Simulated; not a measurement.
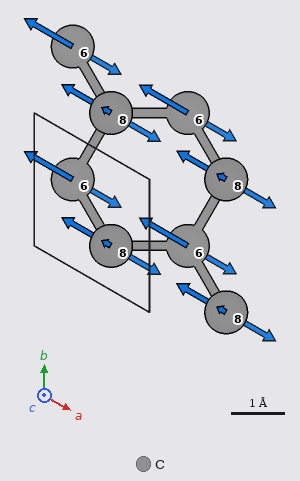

Solid C (P6_3/mmc): a normal mode of wave vector (0, 0, 1/2) of the primitive cell, folded into a doubled cell, (one arbitrary combination within a set of 4 degenerate modes) is frozen in with the cell fixed, the amplitude being the largest displacement of an atom. The picture shows the reference cell. The blue arrows give the direction of positive displacement. Style: ball-and-stick. Shown: the cell of the calculation, repeated 2 × 2 × 1 with one cell outlined, along the c axis.

Computed with DFT PBE, scalar-relativistic, plane waves, PAW. (plane-wave cutoff 420 eV; k-point mesh 12 × 12 × 4; occupations gaussian; smearing width 0.05 eV; no spin polarisation). Energies (free energies at the smearing named) are counted from the relaxed crystal.

```xyz
8
Lattice="2.5116 0.0000 0.0000 -1.2558 2.1751 0.0000 0.0000 0.0000 8.3607" Properties=species:S:1:pos:R:3 pbc="T T T"
C     0.0000    1.4501    0.2622
C     0.0000    1.4501    4.4426
C     1.2558    0.7250    2.3524
C     1.2558    0.7250    6.5328
C     0.0000    1.4501    1.8279
C     0.0000    1.4501    6.0083
C     1.2558    0.7250    3.9181
C     1.2558    0.7250    8.0985
```

### Predict the energy profile (the amplitude: −0.120, −0.090, −0.060, −0.030, 0.000, 0.015, 0.030, 0.045, 0.060, 0.075, 0.090, 0.105, 0.120 Å).

| largest displacement (Å) | ΔE (meV/cell) |
| --- | --- |
| −0.120 | 193.8 |
| −0.090 | 109.0 |
| −0.060 | 48.5 |
| −0.030 | 12.1 |
| 0.000 | 0.0 |
| 0.015 | 3.0 |
| 0.030 | 12.1 |
| 0.045 | 27.3 |
| 0.060 | 48.5 |
| 0.075 | 75.7 |
| 0.090 | 109.0 |
| 0.105 | 148.4 |
| 0.120 | 193.8 |

Points that are alike by symmetry were computed once.

The harmonic wavenumber of the mode is 390 cm⁻¹, a stable vibration. Of the computed points the lowest is at the amplitude 0.00 Å, 0.0 meV/cell. At the ends of the scan the energy is 193.8 meV/cell (−0.12 Å) and 193.8 meV/cell (0.12 Å). The well is symmetric. At the highest point the shortest interatomic distance is 1.52 Å, against 1.54 Å in the reference.

As a plot (hollow markers are points alike by symmetry):

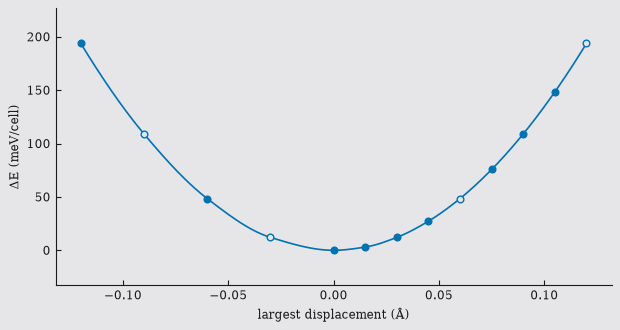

Wall time of the runs, where recorded: PBE single point (9 runs, 8 atoms), 1.8 to 13 s each; PBE phonon run, 17 s. They ran on 2 threads of Intel Xeon Platinum 8259CL (Skylake/Cascade Lake). Launch command: `dft run input.yaml --threads 2 --pin off --max-ram 5120MiB --backend cpu --events-out ev --progress --plain --runs-dir out`. The times give a sense of scale, and aren't a controlled comparison. The hosts were shared, and the program was a development build.
